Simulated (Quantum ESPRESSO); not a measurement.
# Electronic-structure run of Ga₂O₃ (part 3 of 3)

Continued. System: Ga₂O₃ (10 atoms in the cell). Method: Kohn-Sham DFT of a periodic cell, WC, PseudoDojo 0.4.1 SR PBE standard, no spin polarisation (Quantum ESPRESSO 7.5); cutoff 1142.88 eV, 6×6×4 k-mesh, fermi-dirac of 0.05 eV. The structure derives from an entry of the Crystallography Open Database.

Geometry of the input (Å; fractional positions):
```
6.1070  -1.5186  0.0000
6.1070  1.5186  0.0000
-1.3860  0.0000  5.6300
Ga 0.3413  0.3413  0.6860
Ga 0.6587  0.6587  0.3140
Ga 0.9095  0.9095  0.2054
Ga 0.0905  0.0905  0.7946
O  0.5041  0.5041  0.7434
O  0.4959  0.4959  0.2566
O  0.8267  0.8267  0.4368
O  0.1733  0.1733  0.5632
O  0.8355  0.8355  0.8902
O  0.1645  0.1645  0.1098
```

What the program printed, continued
```
    -8.8542  -8.6534  -8.5919  -8.4643  -8.2069  -8.1958  -3.9304  -3.9272
    -3.8915  -3.8752  -3.8729  -3.8274  -3.7979  -3.7498  -3.7127  -3.7063
    -3.6262  -3.5495  -3.5472  -3.5383  -3.5190  -3.5017  -3.2052  -3.0384
    -2.7270  -2.6933   2.0490   2.2342   2.4562   3.2605   3.9033   4.8048
     5.2415   5.3390   5.5150   5.9766   6.5714   7.1384   7.3567   7.7748
     8.0666   8.1628   8.3898   8.7892  14.5711  15.4065  15.9465  16.0814
    16.8443  17.6163  18.8248  19.2448  19.9149  20.3270  20.8034  21.2145
    21.8399

          k =-0.0859-1.0360 0.2583 (  9151 PWs)   bands (ev):

    -8.8143  -8.6497  -8.5669  -8.4842  -8.2349  -8.2187  -3.9339  -3.9020
    -3.8918  -3.8805  -3.8517  -3.8305  -3.7855  -3.7439  -3.7232  -3.6923
    -3.6198  -3.5599  -3.5432  -3.5347  -3.5075  -3.4982  -3.1892  -3.0679
    -2.8188  -2.7955   2.2948   2.3268   2.6898   3.2644   4.0185   4.4987
     5.0405   5.2216   5.6978   6.2063   6.7477   6.9363   7.4073   7.5121
     7.9017   8.0448   8.2675   8.5532  14.9624  15.9992  16.1722  16.4890
    16.6839  17.8348  18.5490  19.2761  19.5627  20.5510  20.9211  21.0444
    21.5209

          k =-0.0859-1.0360-0.5800 (  9146 PWs)   bands (ev):

    -8.7393  -8.6930  -8.5232  -8.5015  -8.2684  -8.2457  -3.9198  -3.9131
    -3.8928  -3.8844  -3.8209  -3.8095  -3.7730  -3.7398  -3.7297  -3.6923
    -3.6002  -3.5935  -3.5290  -3.5195  -3.4977  -3.4953  -3.1436  -3.1332
    -2.9203  -2.8884   2.4019   2.6929   3.0020   3.0290   4.1164   4.2583
     5.0517   5.3744   5.8077   5.9830   6.6261   6.6731   7.5286   7.6180
     7.7966   7.9344   8.0923   8.2838  15.7325  15.8072  16.5925  16.9547
    17.2814  17.8168  18.1267  18.4291  20.0887  20.5384  20.6497  21.2154
    21.2959

          k =-0.0859-1.0360-0.3006 (  9140 PWs)   bands (ev):

    -8.8132  -8.6555  -8.5585  -8.4880  -8.2344  -8.2191  -3.9332  -3.9079
    -3.8867  -3.8716  -3.8692  -3.8264  -3.7645  -3.7566  -3.7250  -3.6954
    -3.6210  -3.5581  -3.5404  -3.5353  -3.5110  -3.4961  -3.1869  -3.0705
    -2.8181  -2.7962   2.1436   2.5536   2.6913   3.1675   4.1020   4.3800
     4.9019   5.5480   5.6691   6.0758   6.7744   7.0181   7.3462   7.4317
     7.9156   8.1226   8.2484   8.5403  14.8974  16.0196  16.2564  16.5404
    16.7555  17.6276  18.4838  19.3254  19.7157  20.2957  20.9221  21.1598
    21.4415

          k = 0.0000-0.6907 0.0000 (  9159 PWs)   bands (ev):

    -9.3067  -8.6344  -8.6089  -8.4561  -8.2112  -8.2079  -3.9721  -3.9234
    -3.9105  -3.8899  -3.8559  -3.8342  -3.7960  -3.7908  -3.7324  -3.7085
    -3.6958  -3.5914  -3.5807  -3.5561  -3.5377  -3.3992  -3.2337  -3.1777
    -2.9329  -2.8330   2.0729   2.4301   2.7326   3.7207   4.5458   5.2071
     5.4023   5.7072   5.8462   6.4414   6.4826   7.1433   7.3415   7.7007
     7.7730   8.1946   8.1978   8.8415  14.5570  15.0331  15.8659  16.3738
    17.8416  18.1289  18.3023  18.7515  19.2605  20.1816  20.3331  21.1468
    21.8164

          k = 0.0000-0.6907 0.2794 (  9158 PWs)   bands (ev):

    -9.2317  -8.7091  -8.6033  -8.4310  -8.2716  -8.1925  -3.9654  -3.9265
    -3.9000  -3.8749  -3.8439  -3.8366  -3.8024  -3.7881  -3.7435  -3.6939
    -3.6881  -3.5991  -3.5736  -3.5530  -3.5354  -3.4277  -3.2354  -3.2088
    -2.9957  -2.8476   2.2931   2.5662   3.1246   3.9472   4.3607   4.6180
     5.1938   5.7627   5.9602   6.2488   6.6147   6.8783   7.4689   7.5471
     7.8623   8.0572   8.3444   8.6142  14.8517  15.1103  16.3532  16.7269
    17.7898  18.2622  18.4599  18.6841  19.3035  19.9214  20.5795  21.1845
    21.4035

          k = 0.0000-0.6907-0.5589 (  9156 PWs)   bands (ev):

    -9.1153  -8.8385  -8.5820  -8.4064  -8.2964  -8.2147  -3.9457  -3.9434
    -3.8834  -3.8777  -3.8427  -3.8191  -3.7956  -3.7889  -3.7388  -3.7024
    -3.6584  -3.6238  -3.5589  -3.5513  -3.5156  -3.4990  -3.2417  -3.2355
    -2.9820  -2.9204   2.6474   2.6956   3.6601   3.7548   4.4091   4.5790
     5.0171   5.0552   6.0041   6.2181   6.5615   6.7013   7.6122   7.6679
     7.6981   8.0441   8.3873   8.4677  15.0842  15.2218  17.0736  17.1285
    17.7759  18.0828  18.3925  18.7612  19.6191  19.8712  20.5131  20.6325
    21.5222

          k = 0.3435 0.0000 0.0846 (  9141 PWs)   bands (ev):

    -9.8127  -9.2826  -8.8207  -8.4434  -8.2147  -8.1973  -4.0803  -4.0355
    -4.0238  -3.9773  -3.8621  -3.8436  -3.8364  -3.8148  -3.7867  -3.7344
    -3.6492  -3.6406  -3.6368  -3.6220  -3.5643  -3.5210  -3.5125  -3.4451
    -3.3546  -2.7085   1.8443   2.7221   3.9895   4.9756   5.7837   5.8644
     6.1278   6.6361   6.8822   7.0821   7.3631   7.5507   7.6757   7.9835
     8.2207   8.2457   8.3836   8.7961  12.5865  14.1775  14.8761  15.4728
    16.7280  17.1602  18.0469  18.5057  19.8891  20.9948  21.2700  21.7625
    22.2832

          k = 0.3435 0.0000 0.3640 (  9182 PWs)   bands (ev):

    -9.6580  -9.3452  -8.9312  -8.4438  -8.3135  -8.1206  -4.0582  -4.0372
    -4.0261  -3.9825  -3.9354  -3.8943  -3.8233  -3.8194  -3.7897  -3.7046
    -3.6704  -3.6619  -3.6539  -3.6065  -3.5635  -3.5338  -3.5113  -3.4399
    -3.2460  -2.6713   2.0799   2.9792   3.9810   5.0874   5.5767   5.8822
     5.9756   6.4932   6.8159   6.8384   7.2444   7.3593   7.6711   8.1072
     8.1385   8.2288   8.3074   8.7914  13.3679  14.3923  14.8766  15.1715
    16.4384  17.2576  18.0063  18.5879  20.3875  20.9598  21.6959  21.8449
    22.2001

          k = 0.3435 0.0000-0.4743 (  9184 PWs)   bands (ev):

    -9.6330  -9.1765  -8.9964  -8.6020  -8.3423  -8.1059  -4.0405  -4.0366
    -4.0329  -4.0171  -3.9651  -3.9539  -3.8246  -3.7834  -3.7532  -3.7443
    -3.7046  -3.6988  -3.6292  -3.5922  -3.5658  -3.5344  -3.5112  -3.4563
    -3.0322  -2.7780   2.9388   3.4365   3.7167   4.1841   5.5402   5.7952
     5.8957   6.2143   6.4986   6.8719   6.9913   7.5887   7.8116   8.1624
     8.2158   8.2690   8.3321   8.8668  13.7851  14.2468  14.9393  15.6671
    16.0365  16.4879  18.5647  18.9595  20.5146  20.8533  21.6318  21.9835
    22.0990

          k = 0.3435 0.0000-0.1949 (  9192 PWs)   bands (ev):

    -9.7903  -9.1045  -8.9018  -8.5658  -8.3315  -8.1214  -4.0709  -4.0358
    -4.0302  -3.9784  -3.9577  -3.8860  -3.8151  -3.8100  -3.7928  -3.7515
    -3.6711  -3.6598  -3.6167  -3.6009  -3.5667  -3.5268  -3.5123  -3.4716
    -3.1042  -2.8172   2.4669   3.0303   3.7743   4.8502   5.3094   5.6862
     5.9928   6.4865   6.7514   6.8666   7.1430   7.7762   7.7980   8.1706
     8.2039   8.2794   8.4289   8.8564  12.7814  14.4386  15.2418  15.4047
    15.8839  17.2713  18.1950  18.6509  20.1480  21.3579  21.3865  21.7340
    22.0578

          k =-0.0859-1.7267-0.0211 (  9157 PWs)   bands (ev):

    -9.5321  -9.2680  -8.7335  -8.4006  -8.2138  -8.2007  -4.0670  -4.0295
    -3.9457  -3.9208  -3.8960  -3.8694  -3.8140  -3.8022  -3.7707  -3.7305
    -3.7077  -3.6828  -3.6246  -3.5966  -3.5435  -3.5252  -3.3548  -3.3293
    -3.1919  -2.6985   2.0232   2.7388   3.9681   4.8122   5.0239   5.3337
     5.5638   6.0569   6.3306   6.5422   7.2551   7.3094   7.8792   7.9975
     8.0420   8.2016   8.4228   8.8052  13.5825  14.2894  15.6550  15.7865
    17.2142  17.4025  18.3814  18.9150  19.4712  19.6758  20.8712  21.6806
    22.0084

          k =-0.0859-1.7267 0.2583 (  9165 PWs)   bands (ev):

    -9.4199  -9.2613  -8.8259  -8.4042  -8.3370  -8.1335  -4.0540  -4.0251
    -3.9557  -3.9337  -3.8977  -3.8778  -3.8145  -3.7953  -3.7925  -3.7301
    -3.7081  -3.6876  -3.6209  -3.5854  -3.5549  -3.5233  -3.4858  -3.3211
    -3.0640  -2.6955   2.3381   3.0614   4.0183   4.6232   5.0971   5.2409
     5.6487   5.7930   6.1925   6.3528   7.1147   7.4317   7.6539   7.6930
     7.9775   8.2920   8.4222   8.8610  14.2366  14.5484  15.3341  15.9307
    17.0140  17.6539  18.6337  18.7537  19.7321  20.1904  20.9300  21.8238
    21.9134

          k =-0.0859-1.7267-0.5800 (  9174 PWs)   bands (ev):

    -9.4258  -9.0571  -8.9019  -8.5525  -8.3535  -8.1240  -4.0411  -4.0166
    -3.9753  -3.9501  -3.9026  -3.8926  -3.8155  -3.7817  -3.7588  -3.7555
    -3.7174  -3.6947  -3.6026  -3.5884  -3.5609  -3.5317  -3.5199  -3.4051
    -2.8766  -2.7735   3.1717   3.5078   3.6411   4.0853   4.9753   5.1570
     5.7941   5.9855   6.0846   6.2553   6.8110   7.0117   7.5247   7.7770
     8.1056   8.2664   8.3352   8.8822  14.5613  14.8850  15.5582  16.0747
    16.7491  17.1816  19.1803  19.4565  20.2570  20.4787  20.8741  21.1155
    21.6571

          k =-0.0859-1.7267-0.3006 (  9175 PWs)   bands (ev):

    -9.5308  -9.1058  -8.8070  -8.4539  -8.3502  -8.1342  -4.0583  -4.0268
    -3.9485  -3.9437  -3.8875  -3.8811  -3.8066  -3.7933  -3.7904  -3.7365
    -3.7124  -3.6890  -3.6073  -3.5882  -3.5627  -3.5228  -3.4831  -3.3556
    -2.9971  -2.7501   2.5481   2.9899   3.8149   4.7294   4.9540   5.1385
     5.6485   6.0774   6.1977   6.4971   6.9704   7.3745   7.5039   7.8158
     8.0195   8.3441   8.3559   8.8467  13.8156  14.8528  15.6721  15.9705
    16.6823  17.4995  18.7899  19.0717  19.9498  19.9829  20.9310  21.6546
    21.7530

          k =-0.0000-1.3814-0.0000 (  9132 PWs)   bands (ev):

    -9.0303  -9.0094  -8.5638  -8.4407  -8.2019  -8.2018  -3.9578  -3.9440
    -3.9255  -3.8941  -3.8583  -3.8426  -3.7914  -3.7830  -3.7818  -3.7496
    -3.6873  -3.6045  -3.5816  -3.5738  -3.5344  -3.5257  -3.1543  -2.9777
    -2.9223  -2.8425   2.4605   2.5235   3.1522   3.4297   4.1574   4.9292
     5.2377   5.2840   5.6704   6.1944   6.7044   6.8779   7.6792   8.0200
     8.0582   8.3218   8.5315   8.8253  14.6644  14.8501  15.1059  16.2221
    17.6507  18.2238  18.4643  19.0757  19.6134  20.0852  20.2676  21.2270
    21.6458

          k =-0.0000-1.3814 0.2794 (  9137 PWs)   bands (ev):

    -9.0320  -8.9076  -8.6187  -8.4280  -8.2929  -8.1804  -3.9588  -3.9456
    -3.9029  -3.8714  -3.8519  -3.8220  -3.8020  -3.7842  -3.7753  -3.7373
    -3.6898  -3.6013  -3.5834  -3.5613  -3.5399  -3.5158  -3.3243  -3.1070
    -2.8684  -2.7756   2.7173   2.7964   3.1681   3.4781   4.2665   4.7195
     4.9710   5.5093   5.7747   6.0970   6.6926   7.0533   7.3500   7.8064
     7.8376   8.2164   8.3385   8.6692  15.1340  15.3321  15.5136  16.4210
    17.5989  18.1116  18.6519  19.2074  19.7219  20.2873  20.4765  21.1989
    21.2611

          k =-0.0000-1.3814-0.5589 (  9140 PWs)   bands (ev):

    -8.9963  -8.8157  -8.6816  -8.4411  -8.3443  -8.1924  -3.9559  -3.9387
    -3.8988  -3.8724  -3.8336  -3.8037  -3.7882  -3.7853  -3.7682  -3.7020
    -3.6660  -3.6470  -3.5706  -3.5448  -3.5125  -3.5067  -3.4538  -3.2869
    -2.8275  -2.7379   3.0033   3.1490   3.2767   3.3903   4.4470   4.4972
     4.8618   5.4314   5.9041   6.2847   6.5099   6.5832   7.4679   7.7337
     7.7512   8.0205   8.0702   8.5459  15.5600  15.7176  16.3798  16.4569
    17.5863  17.8421  18.8584  18.9446  20.4519  20.4900  20.8471  20.9947
    21.1239

          k =-0.5152 0.0000-0.1268 (  9172 PWs)   bands (ev):

    -9.6455  -9.4970  -8.8154  -8.4094  -8.2147  -8.2002  -4.0835  -4.0374
    -4.0239  -3.9832  -3.8557  -3.8511  -3.8458  -3.8132  -3.7880  -3.7470
    -3.6757  -3.6493  -3.6369  -3.6309  -3.5621  -3.5156  -3.5113  -3.4447
    -3.3349  -2.6078   1.8433   2.6484   4.1327   4.7355   5.7193   6.1310
     6.3795   6.6431   6.8117   6.9226   7.3777   7.4042   7.6681   7.8193
     8.2300   8.2356   8.4869   8.7561  13.4206  13.6653  14.6161  15.4131
    16.7926  17.1250  18.0593  18.3763  19.8297  20.9464  21.3006  21.9638
    22.3412

          k =-0.5152 0.0000 0.1526 (  9183 PWs)   bands (ev):

    -9.6333  -9.3493  -8.9083  -8.4892  -8.3323  -8.1133  -4.0707  -4.0384
    -4.0289  -3.9887  -3.9460  -3.8989  -3.8238  -3.8203  -3.7895  -3.7538
    -3.6700  -3.6610  -3.6417  -3.6121  -3.5638  -3.5268  -3.5110  -3.4596
    -3.1502  -2.6546   2.3036   2.9134   4.1534   4.6803   5.4232   5.8774
     5.8951   6.4379   6.8020   6.8036   7.1116   7.5883   7.8646   8.0789
     8.2078   8.2785   8.4002   8.8170  13.5531  14.1723  14.9134  15.1374
    16.0386  17.3292  18.0497  18.6179  20.1797  21.1526  21.5119  21.9063
    22.2977

          k =-0.5152 0.0000-0.6857 (  9190 PWs)   bands (ev):

    -9.5891  -9.1819  -8.9981  -8.6663  -8.3392  -8.0945  -4.0530  -4.0369
    -4.0359  -4.0190  -3.9684  -3.9650  -3.8314  -3.7809  -3.7724  -3.7537
    -3.7048  -3.6976  -3.6145  -3.6137  -3.5654  -3.5353  -3.5106  -3.4637
    -2.9462  -2.7510   3.1569   3.4423   3.6376   4.1947   5.2409   5.6929
     5.9347   6.1929   6.4475   6.7132   7.0534   7.6549   8.0107   8.2010
     8.2641   8.2956   8.3147   8.9061  14.0304  14.1525  15.0961  15.3861
    15.7697  16.3950  18.5438  19.0334  20.5364  20.9178  21.7583  21.9196
    22.0473

     the Fermi energy is    10.1268 ev

!    total energy              =    -809.43140644 Ry
     estimated scf accuracy    <          2.9E-10 Ry
     smearing contrib. (-TS)   =      -0.00000000 Ry
     internal energy E=F+TS    =    -809.43140644 Ry

     The total energy is F=E-TS. E is the sum of the following terms:
     one-electron contribution =    -255.40946584 Ry
     hartree contribution      =     208.91902438 Ry
     xc contribution           =    -217.23017158 Ry
     ewald contribution        =    -545.71079341 Ry

     convergence has been achieved in  11 iterations

     Forces acting on atoms (cartesian axes, Ry/au):

     atom    1 type  1   force =     0.00068798    0.00000000   -0.00256455
     atom    2 type  1   force =    -0.00068798   -0.00000000    0.00256455
     atom    3 type  1   force =    -0.00300375   -0.00000000   -0.00210225
     atom    4 type  1   force =     0.00300375   -0.00000000    0.00210225
     atom    5 type  2   force =    -0.00534241    0.00000000   -0.00117471
     atom    6 type  2   force =     0.00534241   -0.00000000    0.00117471
     atom    7 type  2   force =    -0.00085676    0.00000000    0.00257402
     atom    8 type  2   force =     0.00085676    0.00000000   -0.00257402
     atom    9 type  2   force =    -0.00429778    0.00000000    0.00174564
     atom   10 type  2   force =     0.00429778   -0.00000000   -0.00174564

     Total force =     0.012593     Total SCF correction =     0.000027

     Computing stress (Cartesian axis) and pressure

          total   stress  (Ry/bohr**3)                   (kbar)     P=       32.22
   0.00021566  -0.00000000   0.00000547           31.72       -0.00        0.80
  -0.00000000   0.00025453  -0.00000000           -0.00       37.44       -0.00
   0.00000547  -0.00000000   0.00018697            0.80       -0.00       27.50

=------------------------------------------------------------------------------=
   JOB DONE.
=------------------------------------------------------------------------------=
```

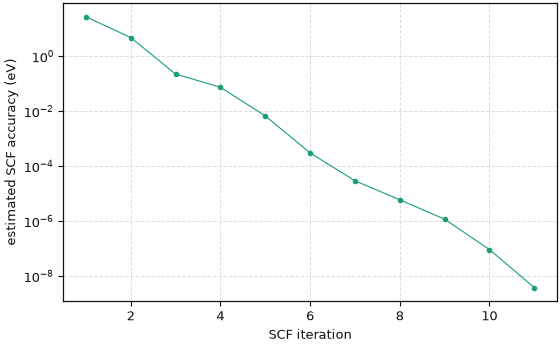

**Figure 1.** Convergence of the self-consistent field: estimated SCF accuracy against the iteration. The field takes 11 iterations in all.

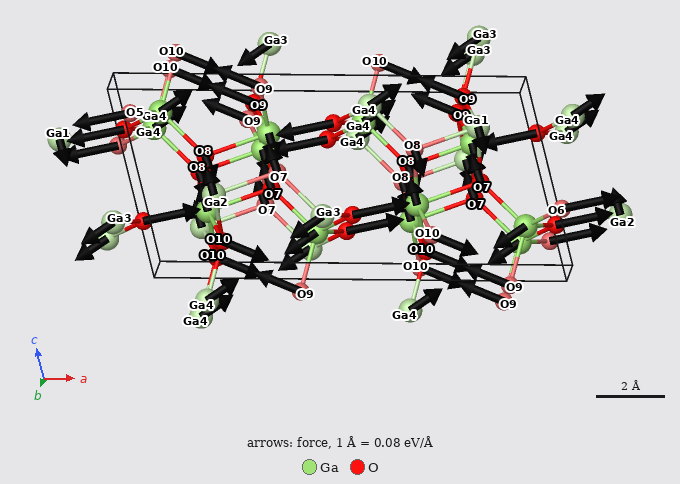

**Figure 2.** Forces on the atoms as black arrows (ball-and-stick view of the cell 2 times as large as that of the calculation, set on its symmetry axes, seen at an oblique angle; neighbours outside the cell are drawn fainter; atoms are numbered from 1 in the order of the input). The largest act on O5, O6 (0.14 eV/Å); O9, O10 (0.12 eV/Å); Ga3, Ga4 (0.09 eV/Å); O7, O8 (0.07 eV/Å), among others. The geometry is not a stationary point of this energy.

Time and hardware: the WC band structure behind this (10 atoms in its input) took 25 min on one thread of Arm Neoverse V1. The host was shared with other jobs.
